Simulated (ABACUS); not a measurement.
## Geometry relaxation, with input and output: W (part 1 of 4)

System: W (Im-3m, 1 atom in the cell).
Method: Kohn-Sham DFT of a periodic cell, M06-L, SG15 ONCV 1.2 PBE, no spin polarisation (ABACUS 3.10.1).

The structure derives from an entry of the Crystallography Open Database.

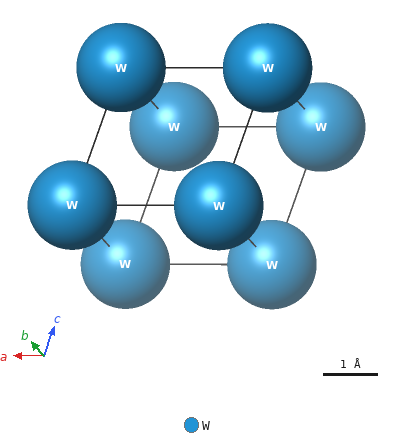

**Figure 1.** The input geometry (spheres-only view of the cell of the calculation, seen at an oblique angle).

## Input
```
INPUT_PARAMETERS
suffix              W
calculation         cell-relax
basis_type          pw
pseudo_dir          ./
latname             bcc
symmetry            1
dft_functional      MGGA_X_M06_L+MGGA_C_M06_L
ecutwfc             86
pseudo_rcut         7
nspin               1
nbands              18
ks_solver           dav
smearing_method     fd
smearing_sigma      0.00367493
scf_thr             1e-08
scf_nmax            100
mixing_type         broyden
mixing_beta         0.7
cal_force           1
cal_stress          1
mixing_tau          1
relax_nmax          60
force_thr_ev        0.02
relax_method        cg
out_stru            1
stress_thr          0.5
kpar                4
```

## File STRU
```
ATOMIC_SPECIES
W 183.8400 W_ONCV_PBE-1.2.upf

LATTICE_CONSTANT
5.9803973693

ATOMIC_POSITIONS
Direct

W
0.0
1
0.0000000000 0.0000000000 0.0000000000 1 1 1
```

## File KPT
```
K_POINTS
0
Gamma
8 8 8 0 0 0
```

Machine: 4 threads of Intel Xeon @ 2.50GHz (Skylake/Cascade Lake), 12 GiB of memory available, shared host.

Launched with:
```bash
OMP_NUM_THREADS=1 mpirun -np 4 abacus > log
```

## Output
```
ABACUS v3.10.1

               Atomic-orbital Based Ab-initio Computation at UStc

 ------------------------------------------------------------------------------------

 READING GENERAL INFORMATION
                           global_out_dir = OUT.W/
                           global_in_card = INPUT
                               pseudo_dir = ./
                              orbital_dir =
                                    DSIZE = 4
                                    GSIZE = 1

 READING UNITCELL INFORMATION
                                    ntype = 1
                  lattice constant (Bohr) = 5.9804
              lattice constant (Angstrom) = 3.16469

 READING ATOM TYPE 1
                               atom label = W
                      L=0, number of zeta = 1
                      L=1, number of zeta = 1
                      L=2, number of zeta = 1
             number of atom for this type = 1

                        TOTAL ATOM NUMBER = 1
DIRECT COORDINATES
    atom                   x                   y                   z     mag                  vx                  vy                  vz
taud_W1            0.0000000000        0.0000000000        0.0000000000  0.0000        0.0000000000        0.0000000000        0.0000000000

                          Volume (Bohr^3) = 106.945
                             Volume (A^3) = 15.8476

 Lattice vectors: (Cartesian coordinate: in unit of a_0)
                 +0.5                +0.5                +0.5
                 -0.5                +0.5                +0.5
                 -0.5                -0.5                +0.5
 Reciprocal vectors: (Cartesian coordinate: in unit of 2 pi/a_0)
                   +1                  -0                  +1
                   -1                  +1                  -0
                   +0                  -1                  +1
 The esolver type has been set to : ksdft_pw

                PAO radial cut off (Bohr) = 7

 Read in pseudopotential file is W_ONCV_PBE-1.2.upf
                     pseudopotential type = NC
          exchange-correlation functional = PBE
                 nonlocal core correction = 0
                        valence electrons = 28
                                     lmax = 3
                           number of zeta = 0
                     number of projectors = 8
                           L of projector = 0
                           L of projector = 0
                           L of projector = 1
                           L of projector = 1
                           L of projector = 2
                           L of projector = 2
                           L of projector = 3
                           L of projector = 3
 XC functional updated to : MGGA_X_M06_L+MGGA_C_M06_L
          exchange-correlation functional = MGGA_X_M06_L+MGGA_C_M06_L
     initial pseudo atomic orbital number = 0

 SETUP THE ELECTRONS NUMBER
             electron number of element W = 28
       total electron number of element W = 28
            AUTOSET number of electrons:  = 28
                           occupied bands = 14
                                   NBANDS = 18
                                   NLOCAL = 9

%%%%%%%%%%%%%%%%%%%%%%%%%%%%%%%%%%%%%%%%%%%%%%%%%%%%%%%%%%%%%%%%%%%%%%%%%%%%%%%%%%%%%%%%%%%%%%%%%%%%%%%%%%
 Warning: the number of valence electrons in pseudopotential > 6 for W: [Xe] 4f14 5d4 6s2
 Pseudopotentials with additional electrons can yield (more) accurate outcomes, but may be less efficient.
 If you're confident that your chosen pseudopotential is appropriate, you can safely ignore this warning.
%%%%%%%%%%%%%%%%%%%%%%%%%%%%%%%%%%%%%%%%%%%%%%%%%%%%%%%%%%%%%%%%%%%%%%%%%%%%%%%%%%%%%%%%%%%%%%%%%%%%%%%%%%

 SETUP THE PLANE WAVE BASIS
 energy cutoff for charge/potential (unit:Ry) = 344
            fft grid for charge/potential = [ 32, 32, 32 ]
                        fft grid division = [ 1, 1, 1 ]
        big fft grid for charge/potential = [ 32, 32, 32 ]
                                     nbxx = 32768
                                     nrxx = 32768

 SETUP PLANE WAVES FOR CHARGE/POTENTIAL
                    number of plane waves = 11489
                         number of sticks = 693

 PARALLEL PW FOR CHARGE/POTENTIAL
     PROC   COLUMNS(POT)             PW
        1            693          11489
 --------------- sum -------------------
        1            693          11489
                            number of |g| = 145
                                  max |g| = 310
                                  min |g| = 0

----------- Double Check Mixing Parameters Begin ------------
mixing_type: broyden
mixing_beta: 0.7
mixing_gg0: 1
mixing_gg0_min: 0.1
mixing_ndim: 8
----------- Double Check Mixing Parameters End ------------

 LATTICE VECTORS: (CARTESIAN COORDINATE: IN UNIT OF A0)
                 +0.5                +0.5                +0.5
                 -0.5                +0.5                +0.5
                 -0.5                -0.5                +0.5
                       right hand lattice = 1
                                   NORM_A = 0.866025
                                   NORM_B = 0.866025
                                   NORM_C = 0.866025
                           ALPHA (DEGREE) = 70.5288
                           BETA  (DEGREE) = 109.471
                           GAMMA (DEGREE) = 70.5288

 The lattice vectors have been changed (STRU_SIMPLE.cif)

(for optimal symmetric configuration:)
                             BRAVAIS TYPE = 2
                     BRAVAIS LATTICE NAME = 02. Cubic I (body-centered)
                                    ibrav = 2
                                    IBRAV = 2
                                  BRAVAIS = BODY CENTERED CUBIC
                       LATTICE CONSTANT A = 1
Original cell was already a primitive cell.
                        ROTATION MATRICES = 48
              PURE POINT GROUP OPERATIONS = 48
                   SPACE GROUP OPERATIONS = 48
                              POINT GROUP = O_h
               POINT GROUP IN SPACE GROUP = O_h

 SETUP K-POINTS
                                    nspin = 1
                   Input type of k points = Monkhorst-Pack(Gamma)
                                   nkstot = 512
                       right hand lattice = 1
(for reciprocal lattice: )
                             BRAVAIS TYPE = 3
                     BRAVAIS LATTICE NAME = 03. Cubic F (face-centered)
                                    ibrav = 3
                       right hand lattice = 1
(for k-lattice: )
                             BRAVAIS TYPE = 3
                     BRAVAIS LATTICE NAME = 03. Cubic F (face-centered)
                                    ibrav = 3
                       right hand lattice = 1
                        ROTATION MATRICES = 48
                               nkstot_ibz = 29
K-POINTS REDUCTION ACCORDING TO SYMMETRY
     IBZ    DIRECT_X    DIRECT_Y    DIRECT_Z  WEIGHT  ibz2bz
       1  0.00000000  0.00000000  0.00000000  0.0020       0
       2  0.12500000  0.12500000  0.00000000  0.0234       1
       3  0.25000000  0.25000000  0.00000000  0.0234       2
       4  0.37500000  0.37500000  0.00000000  0.0234       3
       5  0.50000000  0.50000000  0.00000000  0.0117       4
       6  0.12500000  0.25000000  0.12500000  0.0469      10
       7  0.25000000  0.37500000  0.12500000  0.0938      11
       8  0.37500000  0.50000000  0.12500000  0.0938      12
       9  0.25000000  0.50000000  0.25000000  0.0469      20
      10  0.37500000 -0.25000000  0.37500000  0.0469      21
      11  0.12500000  0.12500000  0.12500000  0.0117      73
      12  0.25000000  0.25000000  0.12500000  0.0469      74
      13  0.37500000  0.37500000  0.12500000  0.0469      75
      14  0.50000000  0.50000000  0.12500000  0.0234      76
      15  0.25000000  0.37500000  0.25000000  0.0469      83
      16  0.37500000  0.50000000  0.25000000  0.0938      84
      17  0.12500000  0.37500000  0.12500000  0.0156      89
      18  0.37500000 -0.37500000  0.37500000  0.0156      93
      19  0.25000000  0.50000000  0.12500000  0.0469      97
      20  0.37500000 -0.12500000  0.37500000  0.0234     105
      21  0.37500000 -0.25000000  0.25000000  0.0469     106
      22  0.25000000  0.25000000  0.25000000  0.0117     146
      23  0.37500000  0.37500000  0.25000000  0.0469     147
      24  0.50000000  0.50000000  0.25000000  0.0234     148
      25  0.37500000  0.50000000  0.37500000  0.0469     156
      26  0.25000000 -0.25000000  0.25000000  0.0039     178
      27  0.37500000  0.37500000  0.37500000  0.0117     219
      28  0.50000000  0.50000000  0.37500000  0.0234     220
      29  0.50000000  0.50000000  0.50000000  0.0020     292

                               nkstot now = 29
[... K-POINTS DIRECT COORDINATES: 29 rows ...]

           k-point number in this process = 8
       minimum distributed K point number = 7
[... stars of the k points ...]

[... K-POINTS CARTESIAN COORDINATES: 8 rows ...]

[... K-POINTS DIRECT COORDINATES: 8 rows ...]

 SETUP PLANE WAVES FOR WAVE FUNCTIONS
     energy cutoff for wavefunc (unit:Ry) = 86
              fft grid for wave functions = [ 32, 32, 32 ]
                    number of plane waves = 1865
                         number of sticks = 205

 PARALLEL PW FOR WAVE FUNCTIONS
     PROC   COLUMNS(POT)             PW
        1            205           1865
 --------------- sum -------------------
        1            205           1865

 SETUP NONLOCAL PSEUDOPOTENTIALS IN PLANE WAVE BASIS
 W non-local projectors:
 projector 1 L=0
 projector 2 L=0
 projector 3 L=1
 projector 4 L=1
 projector 5 L=2
 projector 6 L=2
 projector 7 L=3
 projector 8 L=3
      TOTAL NUMBER OF NONLOCAL PROJECTORS = 32

 Init Non-Local PseudoPotential table :
 Init Non-Local-Pseudopotential done.

                                     npwx = 1453

 -------------------------------------------
 STEP OF RELAXATION : 1
 -------------------------------------------
                                 init_chg = atomic

 PW ALGORITHM --------------- ION=   1  ELEC=   1--------------------------------
 Notice: Threshold on eigenvalues was too large.
 hsover_error=0.28 > DRHO=0.0627447
 Origin diag ethr = 0.01
 New diag ethr = 0.000224088

 Density error is 0.0617089415125
                          Error Threshold = 0.000224088190464
----------------------------------------------------------
     Energy           Rydberg                 eV
----------------------------------------------------------
 E_KohnSham     -542.9675035943      -7387.4518777184
 E_Harris       -544.0415437018      -7402.0649430609
 E_Fermi        2.5523571234         34.7266002096
----------------------------------------------------------

 PW ALGORITHM --------------- ION=   1  ELEC=   2--------------------------------

 Density error is 0.0162749155199
                          Error Threshold = 0.00022038907683
----------------------------------------------------------
     Energy           Rydberg                 eV
----------------------------------------------------------
 E_KohnSham     -543.0594159017      -7388.7024088146
 E_Harris       -540.8969550177      -7359.2806190906
 E_Fermi        2.5345982116         34.4849778185
----------------------------------------------------------

 PW ALGORITHM --------------- ION=   1  ELEC=   3--------------------------------

 Density error is 0.00114857972781
                          Error Threshold = 5.81246982854e-05
----------------------------------------------------------
     Energy           Rydberg                 eV
----------------------------------------------------------
 E_KohnSham     -543.0739664452      -7388.9003791149
 E_Harris       -542.7442456322      -7384.4142973101
 E_Fermi        2.5467776051         34.6506869687
----------------------------------------------------------

 PW ALGORITHM --------------- ION=   1  ELEC=   4--------------------------------

 Density error is 0.000187490834132
                          Error Threshold = 4.10207045645e-06
----------------------------------------------------------
     Energy           Rydberg                 eV
----------------------------------------------------------
 E_KohnSham     -543.0752734385      -7388.9181616713
 E_Harris       -543.3190209232      -7392.2345163369
 E_Fermi        2.5483958199         34.6727039096
----------------------------------------------------------

 PW ALGORITHM --------------- ION=   1  ELEC=   5--------------------------------

 Density error is 1.10490736026e-05
                          Error Threshold = 6.69610121901e-07
----------------------------------------------------------
     Energy           Rydberg                 eV
----------------------------------------------------------
 E_KohnSham     -543.0753412398      -7388.9190841556
 E_Harris       -543.1316077165      -7389.6846288450
 E_Fermi        2.5465636046         34.6477753423
----------------------------------------------------------

 PW ALGORITHM --------------- ION=   1  ELEC=   6--------------------------------

 Density error is 2.54603551577e-06
                          Error Threshold = 3.94609771523e-08
----------------------------------------------------------
     Energy           Rydberg                 eV
----------------------------------------------------------
 E_KohnSham     -543.0753441675      -7388.9191239889
 E_Harris       -543.0536570944      -7388.6240562226
 E_Fermi        2.5457346860         34.6364973257
----------------------------------------------------------

 PW ALGORITHM --------------- ION=   1  ELEC=   7--------------------------------

 Density error is 1.19733105038e-07
                          Error Threshold = 9.09298398489e-09
----------------------------------------------------------
     Energy           Rydberg                 eV
----------------------------------------------------------
 E_KohnSham     -543.0753450831      -7388.9191364462
 E_Harris       -543.0788162170      -7388.9663636458
 E_Fermi        2.5458986222         34.6387277922
----------------------------------------------------------

 PW ALGORITHM --------------- ION=   1  ELEC=   8--------------------------------

 Density error is 3.21977972595e-09
                          Error Threshold = 4.27618232277e-10
----------------------------------------------------------
     Energy           Rydberg                 eV
----------------------------------------------------------
 E_KohnSham     -543.0753451376      -7388.9191371876
 E_KS(sigma->0) -543.0753312617      -7388.9189483966
 E_Harris       -543.0754200501      -7388.9201564250
 E_band         13.1910526735        179.4734789783
 E_one_elec     -119.2944645496      -1623.0844577341
 E_Hartree      95.1419651043        1294.4728443355
 E_xc           -41.8376264009       -569.2301098479
 E_Ewald        -477.0851915395      -6491.0770363590
 E_entropy(-TS) -0.0000277518        -0.0003775821
 E_descf        0.0000000000         0.0000000000
 E_exx          0.0000000000         0.0000000000
 E_Fermi        2.5458934116         34.6386568984
----------------------------------------------------------

 charge density convergence is achieved
 final etot is -7388.9191372 eV
 EFERMI = 34.638656898 eV

 STATE ENERGY(eV) AND OCCUPATIONS    NSPIN == 1
[... levels at 8 further k points ...]

------------------------------------------------------------------------------------------
 TOTAL-FORCE (eV/Angstrom)
------------------------------------------------------------------------------------------
                        W1         0.0000000000         0.0000000000         0.0000000000
------------------------------------------------------------------------------------------

----------------------------------------------------------------
 TOTAL-STRESS (KBAR)
```
